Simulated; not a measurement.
**ZrO2: band-structure calculation (part 1 of 2)**

- system: ZrO2 (P2₁/c, 12 atoms in the cell)
- method: DFT, HSE06, plane waves, PAW, no spin polarisation (unnamed code)

The structure derives from a Materials Project entry. The geometry comes from this level: r2SCAN (a point of a series of strains). Figures and captions count atoms from 1; the log counts them from 0 in places.

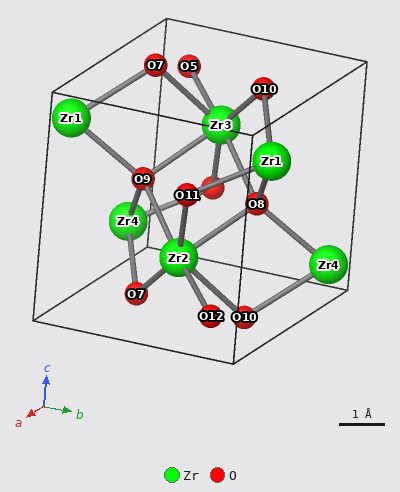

**Figure 1.** The structure as given in the input (ball-and-stick view of the cell of the calculation, seen at an oblique angle; atoms are numbered from 1 in the order of the input).

## Input
```yaml
crystal:
  lattice:
    - [5.1539127905, 0.0, 0.0012768311]
    - [0.0, 5.2259263121, 0.0]
    - [-0.8725451231, 0.0, 5.2588984896]
  atoms:
    - { symbol: Zr, position: [0.7238660806, 0.9578782072, 0.7902771902] }
    - { symbol: Zr, position: [0.7238660806, 0.5421217928, 0.2902771902] }
    - { symbol: Zr, position: [0.2761339194, 0.4578782072, 0.7097228098] }
    - { symbol: Zr, position: [0.2761339194, 0.0421217928, 0.2097228098] }
    - { symbol: O, position: [0.0689075297, 0.1670214238, 0.8445733067] }
    - { symbol: O, position: [0.0689075297, 0.3329785762, 0.3445733067] }
    - { symbol: O, position: [0.5503595772, 0.2572871336, 0.0221337729] }
    - { symbol: O, position: [0.4496404228, 0.7572871336, 0.4778662271] }
    - { symbol: O, position: [0.5503595772, 0.2427128664, 0.5221337729] }
    - { symbol: O, position: [0.4496404228, 0.7427128664, 0.9778662271] }
    - { symbol: O, position: [0.9310924703, 0.6670214238, 0.6554266933] }
    - { symbol: O, position: [0.9310924703, 0.8329785762, 0.1554266933] }
kpoints:
  mp_grid: { grid: [4, 4, 4] }
  band_path:
    path:
      - [0.0, 0.0, 0.0]
      - [0.0, 0.5, 0.0]
      - [0.0, 0.5, 0.5]
      - [0.0, 0.0, 0.5]
      - [-0.5, 0.0, 0.5]
      - [-0.5, 0.5, 0.5]
      - [-0.5, 0.5, 0.0]
      - [-0.5, 0.0, 0.0]
      - [-0.5, 0.0, 0.1666666667]
    npoints: 1
hamiltonian:
  xc: hse06
scf:
  occupations: { method: fixed }
  n_extra_bands: 7
output:
  forces: true
  stress: true
  eigenvalues: true
  write_density: true
  write_potential: true
  elf: true
  volumetric_format: npy
```

Machine: 1 × NVIDIA H100 80GB HBM3, 2 threads of AMD EPYC (Zen 3), 144 GiB of memory available, shared host.

## Output
```
Warning: output.stress: scf.convergence.dr2_threshold = 1e-7 eV (the SCF's general default) is looser than the 1.2e-9 eV advised for a printed stress (1e-10 eV for each atom of the cell: 12). What an SCF threshold leaves in a stress goes as its square root, and in the free energy as the threshold itself, and one threshold admits the most on a small cell: of the crystals measured, under no hybrid functional and no lock of the moments, on runs that ended without the residual-converged pass, on stresses that held no estimate of that error, the worst erred by over 100 MPa in a component at 1e-7 eV an atom and by under 5 at 1e-10. Set scf.convergence.dr2_threshold to 1.2e-9 eV or tighter. The threshold is an SCF's pass mark: one that does not reach it within its budget of iterations ends unconverged, or closes short of it on a stop that the run arms, and scf.convergence.dr2_threshold's page says what that costs each kind of run
Warning: output.stress: scf.exx.energy_threshold = 1e-6 eV is looser than the 1.2e-7 eV advised for a stress under a hybrid functional (1e-8 eV for each atom of the cell: 12). Every SCF of the exchange loop can meet its threshold on dr2 while the loop round them stops early: no threshold on dr2 bounds what that leaves in the stress. Set scf.exx.energy_threshold to 1.2e-7 eV or tighter. The threshold is the loop's pass mark: a loop that does not reach it within its budget of cycles ends unconverged, and scf.exx.energy_threshold's page has the law
scf.n_extra_bands = 7 over 48 filled bands (N_el = 96.0): the run solves 55 bands
Engine: dft, x86_64-unknown-linux-gnu
Pseudopotentials: kind: paw
Pseudopotential: Zr, paw, valence charge 12, recommended cutoff 420 eV (normal), Zr.paw
Pseudopotential: O, paw, valence charge 6, recommended cutoff 420 eV (normal), O.paw
Functional definition: HSE06
  parameter a = 0.25
  parameter omega = 0.11/bohr
  exchange = pbe_x - a*pbe_x_sr(omega) + a*exact_x_sr(omega)
  correlation = pbe_c
davidson cushion auto → on  (no smearing: the cushion is to keep the highest requested band from converging to the state above it; pin scf.eigensolver.cushion to override)
Crystal: 12 atoms, lattice volume = 141.649 Å³
Basis set: ecut = 420 eV, 2769 PW (Γ), exchange–correlation on 72×72×72 points (8 copies of the dense FFT grid, shifted against one another)
Bands: 55, of which v1, the nominal top of the filled ones, is band 48 counted from 1 (47 counted from 0)
Symmetry: 4 space group operations
Space group: P21/c (ITA 14), of the structure as read, at distance tolerance 5.2e-5 Å
k-points: 30 of 64
Non-local potential: Zr, projectors of the file, l = 0: 3, l = 1: 2, l = 2: 2, l = 3: 2
Non-local potential: O, projectors of the file, l = 0: 2, l = 1: 2, l = 2: 1
PAW form: soft (Blöchl's): semilocal exchange-correlation on the pseudo side does not see the compensation charge
PAW frozen core: Zr, regenerated for the run's functional, and the local potential with it (the file was generated under x = pbe(κ = 0.804, μ = 0.2195149727645171), c = pbe(β = 0.06672455060314922))
PAW frozen core: O, regenerated for the run's functional, and the local potential with it (the file was generated under x = pbe(κ = 0.804, μ = 0.2195149727645171), c = pbe(β = 0.06672455060314922))
PAW one-centre angular grid: Zr, 590 points (default); XC on 64 Gauss nodes
PAW one-centre angular grid: O, 110 points (default); XC on 96 Gauss nodes
Initial density: superposition of atomic densities (neutral atoms: chi_scale 0, normalization atom), corrected by the library's trained network
Initial wavefunctions: pseudopotential atomic-orbital guess
Functional: x = pbe(κ = 0.804, μ = 0.2195149727645171), c = pbe(β = 0.06672455060314922), warm-up for x = pbe(κ = 0.804, μ = 0.2195149727645171) + 0.25 (exact − pbe) at short range (hse, ω = 0.20786987370883472 Å⁻¹), c = pbe(β = 0.06672455060314922); HSE06 as pw.x's `hse` composes it (authors' and Libxc's form: `xc: wpbeh`)
SCF iter   1: F=—  HF=-21296.102258 eV  |F-HF|=—  |Δ(HF+E_count)|=         —  Δρ=3.53e-3  dr2=5.59e-3  ethr=1.77e-3  ⟨swp⟩=5.4  Hψ=7670  notcnv=0
preconditioner: auto → none  [insulator: Δε(μ)=3.677 eV  Ē_g=16.094 eV  n_scr=34 (ndim 8)  ℏωp=29.3 eV  f_vac=0.029]
SCF iter   2: F=—  HF=-21296.110468 eV  |F-HF|=—  |Δ(HF+E_count)|=   8.21e-3  Δρ=2.26e-3  dr2=3.87e-3  ethr=5.82e-6  ⟨swp⟩=5.1  Hψ=6510  notcnv=0
SCF iter   3: F=—  HF=-21296.110687 eV  |F-HF|=—  |Δ(HF+E_count)|=   2.19e-4  Δρ=1.30e-3  dr2=1.57e-3  ethr=4.03e-6  ⟨swp⟩=4.0  Hψ=4772  notcnv=0
iter 4 solved again at ethr=1.49e-7 eV; its pass at ethr=1.63e-6 eV (dr2=1.43e-4 eV) is discarded
SCF iter   4: F=-21296.110693 eV  HF=-21296.110769 eV  |F-HF|=7.60e-5  |Δ(HF+E_count)|=   8.18e-5  Δρ=4.08e-4  dr2=1.43e-4  ethr=1.49e-7  ⟨swp⟩=2.4  Hψ=7812  notcnv=0
SCF 1 stopped early in 4 iterations: F = -21296.110693 eV  dr2 = 1.43e-4
  greatest PAW one-centre occupation: 0.995 electrons in one spin orbital (limit 2), on the Zr atom at site 2 (counted from 0), in its partial waves of l = 0
Initial density: handed on by an earlier stage of this run
Initial wavefunctions: those handed on with the density
Functional: x = pbe(κ = 0.804, μ = 0.2195149727645171) + 0.25 (exact − pbe) at short range (hse, ω = 0.20786987370883472 Å⁻¹), c = pbe(β = 0.06672455060314922); HSE06 as pw.x's `hse` composes it (authors' and Libxc's form: `xc: wpbeh`)
Exchange kernel: α = 0.2500, screened, ω = 0.2079 Å⁻¹, Wigner–Seitz truncation, v(0) = 1045.9724 eV·Å³, q-mesh 4×4×4, nearest image of the exchange supercell L = 20.62 Å, pair-density grid 30×30×30, without the augmentation charges, whose exchange is taken in its separable form by FFT convolution over the k-point mesh (sized by the pseudopotential files, 36×36×36 at the most), smooth part of the exact exchange by density-matrix convolution in up to 5.51 GiB of GPU memory as planned if the GPU has room (build and FFT work areas not counted)
Frozen-core exchange: fock
SCF iter   1: F=—  HF=-21304.801638 eV  |F-HF|=—  |Δ(HF+E_count)|=         —  Δρ=1.33e-2  dr2=4.03e-1  ethr=1.49e-6  ⟨swp⟩=7.2  Hψ=9166  notcnv=0
preconditioner: auto → none  [insulator: Δε(μ)=5.538 eV  Ē_g=18.673 eV  n_scr=34 (ndim 8)  ℏωp=29.3 eV  f_vac=0.028]
SCF iter   2: F=—  HF=-21304.688561 eV  |F-HF|=—  |Δ(HF+E_count)|=   1.13e-1  Δρ=1.03e-2  dr2=7.98e-2  ethr=1.49e-6  ⟨swp⟩=6.0  Hψ=7971  notcnv=0
SCF iter   3: F=—  HF=-21304.726528 eV  |F-HF|=—  |Δ(HF+E_count)|=   3.80e-2  Δρ=3.82e-3  dr2=1.58e-2  ethr=1.49e-6  ⟨swp⟩=5.0  Hψ=6378  notcnv=0
SCF iter   4: F=—  HF=-21304.720746 eV  |F-HF|=—  |Δ(HF+E_count)|=   5.78e-3  Δρ=1.59e-3  dr2=2.33e-3  ethr=1.49e-6  ⟨swp⟩=4.0  Hψ=5640  notcnv=0
SCF iter   5: F=—  HF=-21304.720131 eV  |F-HF|=—  |Δ(HF+E_count)|=   6.15e-4  Δρ=1.98e-4  dr2=7.34e-4  ethr=1.49e-6  ⟨swp⟩=3.0  Hψ=3889  notcnv=0
SCF iter   6: F=—  HF=-21304.728000 eV  |F-HF|=—  |Δ(HF+E_count)|=   7.87e-3  Δρ=1.57e-3  dr2=3.28e-3  ethr=2.39e-8  ⟨swp⟩=5.0  Hψ=7535  notcnv=0
SCF iter   7: F=—  HF=-21304.727004 eV  |F-HF|=—  |Δ(HF+E_count)|=   9.96e-4  Δρ=1.29e-4  dr2=3.22e-5  ethr=2.39e-8  ⟨swp⟩=5.0  Hψ=7356  notcnv=0
SCF iter   8: F=-21304.726996 eV  HF=-21304.726999 eV  |F-HF|=2.29e-6  |Δ(HF+E_count)|=   5.33e-6  Δρ=4.46e-5  dr2=1.29e-5  ethr=2.28e-8  ⟨swp⟩=3.8  Hψ=4698  notcnv=0
SCF 2 stopped early in 8 iterations: F = -21304.726996 eV  dr2 = 1.29e-5
  Residual-converged pass: ⟨swp⟩=4.0  Hψ=5122  notcnv=0  max |occ|·‖R‖ = 6.3e-6 eV (tolerance 6.7e-6 eV)  dr2=1.30e-5  dr2_onsite=1.63e-7  max |Δocc| = 0.0e0
  greatest PAW one-centre occupation: 0.993 electrons in one spin orbital (limit 2), on the Zr atom at site 3 (counted from 0), in its partial waves of l = 0
hybrid outer 1: dexx = +7.447e-2 eV, tail = 1.15e-4 eV
Exchange kernel: α = 0.2500, screened, ω = 0.2079 Å⁻¹, Wigner–Seitz truncation, v(0) = 1045.9724 eV·Å³, q-mesh 4×4×4, nearest image of the exchange supercell L = 20.62 Å, pair-density grid 30×30×30, without the augmentation charges, whose exchange is taken in its separable form by FFT convolution over the k-point mesh (sized by the pseudopotential files, 36×36×36 at the most), smooth part of the exact exchange by density-matrix convolution in up to 5.51 GiB of GPU memory as planned if the GPU has room (build and FFT work areas not counted)
Frozen-core exchange: fock
SCF iter   1: F=—  HF=-21304.726790 eV  |F-HF|=—  |Δ(HF+E_count)|=         —  Δρ=1.89e-4  dr2=5.14e-5  ethr=6.01e-7  ⟨swp⟩=3.4  Hψ=4005  notcnv=0
preconditioner: auto → none  [insulator: Δε(μ)=5.212 eV  Ē_g=18.536 eV  n_scr=34 (ndim 8)  ℏωp=29.3 eV  f_vac=0.031]
SCF iter   2: F=—  HF=-21304.726774 eV  |F-HF|=—  |Δ(HF+E_count)|=   1.58e-5  Δρ=2.56e-5  dr2=1.15e-6  ethr=5.21e-8  ⟨swp⟩=3.3  Hψ=4553  notcnv=0
SCF iter   3: F=—  HF=-21304.726780 eV  |F-HF|=—  |Δ(HF+E_count)|=   5.61e-6  Δρ=3.35e-5  dr2=1.46e-6  ethr=4.52e-10  ⟨swp⟩=5.8  Hψ=5766  notcnv=0
SCF iter   4: F=—  HF=-21304.726779 eV  |F-HF|=—  |Δ(HF+E_count)|=   4.18e-7  Δρ=5.56e-6  dr2=4.86e-8  ethr=4.52e-10  ⟨swp⟩=4.0  Hψ=5292  notcnv=0
SCF iter   5: F=—  HF=-21304.726779 eV  |F-HF|=—  |Δ(HF+E_count)|=   1.39e-7  Δρ=2.94e-6  dr2=5.67e-9  ethr=3.50e-11  ⟨swp⟩=5.8  Hψ=5141  notcnv=0  defer=114
SCF iter   6: F=-21304.726779 eV  HF=-21304.726779 eV  |F-HF|=4.22e-10  |Δ(HF+E_count)|=   1.63e-9  Δρ=9.89e-7  dr2=1.65e-9  ethr=4.73e-12  ⟨swp⟩=3.4  Hψ=4251  notcnv=0
SCF 3 converged in 6 iterations: F = -21304.726779 eV  dr2 = 1.65e-9
  Residual-converged pass: ⟨swp⟩=3.0  Hψ=3739  notcnv=0  max |occ|·‖R‖ = 1.1e-6 eV (tolerance 1.1e-6 eV)  dr2=1.68e-9  dr2_onsite=7.60e-11  max |Δocc| = 0.0e0
```

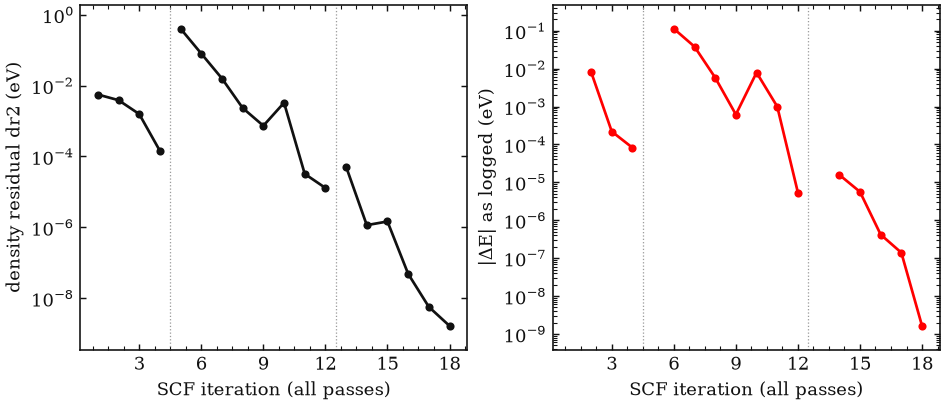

**Figure 2.** Convergence of the self-consistent field: density residual dr2 and size of the energy change against the SCF iteration. The run starts with a semilocal functional; after that each stretch between dotted lines is one SCF of the hybrid functional between two exact rebuilds of the exchange operator by the outer loop. Early passes are stopped at a loose threshold. The passes take 4, 8 and 6 iterations.

```
hybrid outer 2: dexx = +6.804e-6 eV, tail = 2.40e-8 eV, Δε = 2.34e-3 eV (about 3.53e-5 eV left of the loop's levels), ΔF = 3.24e-3 eV/Å (tail 3.40e-4)
NSCF: frozen V_eff on 9 k-points
hybrid SCF converged: 2 outer / 14 inner (+4 warm-up), last move |dexx| = 6.80e-6 eV, tail = 2.40e-8 eV
Stability not checked: this state was not tested for a lower state beside it, because the functional holds exact exchange (a hybrid, or Hartree-Fock), whose exchange loop this test does not read (fock_operator; see scf.lower_state_search)
Free energy (F): -21304.726780 eV
Frozen-core exchange: fock
Harris-Foulkes:  -21304.726780 eV  (|F-HF|=4.22e-10)
Internal energy: -21304.726780 eV  (E = F + TS)
E sigma→0 (E₀):  -21304.726780 eV
Fermi energy:    9.379713 eV
--- Per-component energies (eV) ---
  E_band       = -562.655934
  E_kinetic    = 2754.035599
  E_local      = -5085.849585  (includes V_loc(G=0)·N_el)
  E_nonlocal   = 670.613255
  E_hartree    = 1707.461312
  E_xc         = -999.716852
  E_vxc        = -1216.695605  (∫ρ·V_xc dr)
  E_exx        = -283.297061  (= α·E_x^exact, valence–valence)
  E_paw        = -13047.274865  (= ΣΔE_a)
  E_vpaw       = -533.108774  (= ΣTr[D̂ρ^β])
  E_aug_tail   = 0.019748  (compensation charges beyond the density's cutoff)
  E_ewald      = -7018.928655
  E_core_change = -1.789676  (= ΣΔE_core)
  E_smearing   = -0.000000  (= −TS)
  E_closure    = 0.000001  (closes the sum)
  Σ components = -21304.726780   (vs F -21304.726780, Δ=3.64e-12)
--- Forces (eV/Å), atoms counted from 1 ---
  atom   1  Zr     0.12256122    -0.03153493     0.09024440
  atom   2  Zr     0.12256122     0.03153493     0.09024440
  atom   3  Zr    -0.12256122    -0.03153493    -0.09024440
  atom   4  Zr    -0.12256122     0.03153493    -0.09024440
  atom   5  O      0.03389135    -0.00149872     0.07109820
  atom   6  O      0.03389135     0.00149872     0.07109820
  atom   7  O     -0.09642044     0.00917531     0.00623857
  atom   8  O      0.09642044     0.00917531    -0.00623857
  atom   9  O     -0.09642044    -0.00917531     0.00623857
  atom  10  O      0.09642044    -0.00917531    -0.00623857
  atom  11  O     -0.03389135    -0.00149872    -0.07109820
  atom  12  O     -0.03389135     0.00149872    -0.07109820
  max |Σ_I F_I| component: 1.73e-18 eV/Å
--- Stress (GPa, compression-positive) ---
       -2.501191       0.000000      -0.327883
        0.000000      -2.541744       0.000000
       -0.327883       0.000000      -2.508921
  P = ⅓ Tr σ = -2.5173 GPa (-25.173 kbar)
--- Band table (eV; the first three rows and the last of 30) ---
```

Timing: the HSE06 single point behind this (12 atoms in its input) took 80 s (wall time) on one NVIDIA H100 GPU, with 2 threads of AMD EPYC 7R13 (Zen 3). The machine was shared, so the time is rough. The unnamed code was a development build.
